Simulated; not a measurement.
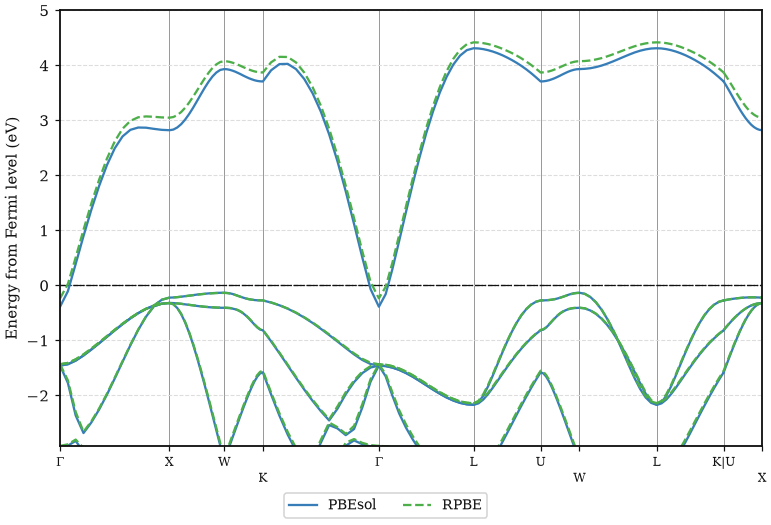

Band structures of fluorite-type SnO2, space group Fm-3m, 3 atoms in the primitive cell (cubic a = 5.148 Å), by two methods on the same cell. Each is counted from its own Fermi level.

Question: What changes from one method to the other?

Answer: Both give a metal. Levels within 1 eV of the Fermi level in either run differ by 0.01 eV on average and by 0.15 eV at most (at Γ).

Settings. PBEsol: built-in PAW, no spin polarisation, no spin-orbit coupling, 9×9×9 k mesh, 420 eV cutoff, Fermi-Dirac smearing of 0.05 eV. RPBE: built-in PAW, no spin polarisation, no spin-orbit coupling, 9×9×9 k mesh, 420 eV cutoff, Fermi-Dirac smearing of 0.05 eV.

Bands are joined in order of energy. The cell is at 4 GPa in RPBE and −7 GPa in PBEsol. The bands overlap only a little at an even electron count, and semilocal functionals can close small gaps, so the real material need not be a metal. The PAW data sets were made with another functional. The usual form of SnO2 is rutile.

Wall times with 3 atoms in the input: RPBE band structure, 1.5 s; PBEsol band structure, 1.5 s. They ran on 2 threads of Arm Neoverse V2. Each time covers all that its run computed. The hosts were shared, and the program was a development build.
